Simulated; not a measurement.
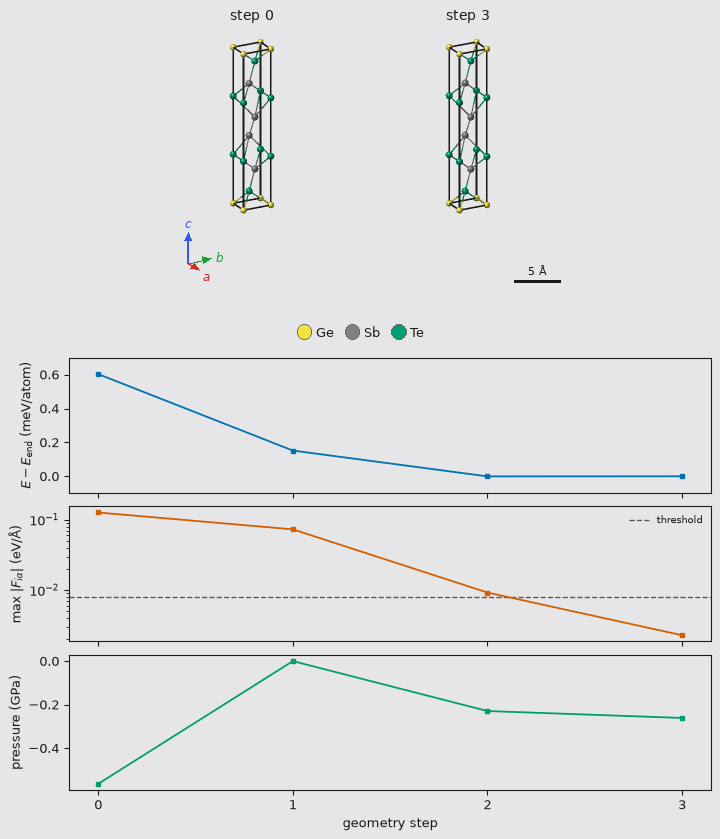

First and last geometry of a relaxation of crystalline GeSb₄Te₄ (set up in P-3m1), with the history of the run. Style: ball-and-stick. Shown: the cell of the calculation, slightly off an axis.

Case: uniaxial strain along c of +2.0 %; a, b and atoms relaxed.

The calculation used DFT PBEsol, scalar-relativistic, plane waves, PAW. (plane-wave cutoff 420 eV; k-point mesh 12 × 12 × 2; occupations gaussian; smearing width 0.1 eV; no spin polarisation; cell relaxed at fixed c, angles; force threshold 0.008 eV/Å; at most 40 steps)

### Read the history and describe the run.

The run was cut off at its time limit before it had confirmed the relaxation, so the last structure need not be the relaxed one. The largest moves, 0.042 Å, are those of Te atoms. Largest moves by element: Te 0.042 Å, Sb 0.023 Å. Ge stays in place. The cell stays as it was. Some distances before and after: Sb–Te 3.461 → 3.498 Å, Sb–Te 3.009 → 2.997 Å, Sb–Sb 2.922 → 2.911 Å, Sb–Te 3.170 → 3.161 Å. The space group stays P-3m1 (No. 164). The energy falls by 0.6 meV per atom in 3 geometry steps. The largest force component goes from 0.13 to 0.0023 eV/Å. Pressure: −0.56 GPa at the start and −0.26 GPa at the end. Cost: 11 min on 2 threads of AMD EPYC (Zen 3) (shared host), peak memory 1.5 GiB.
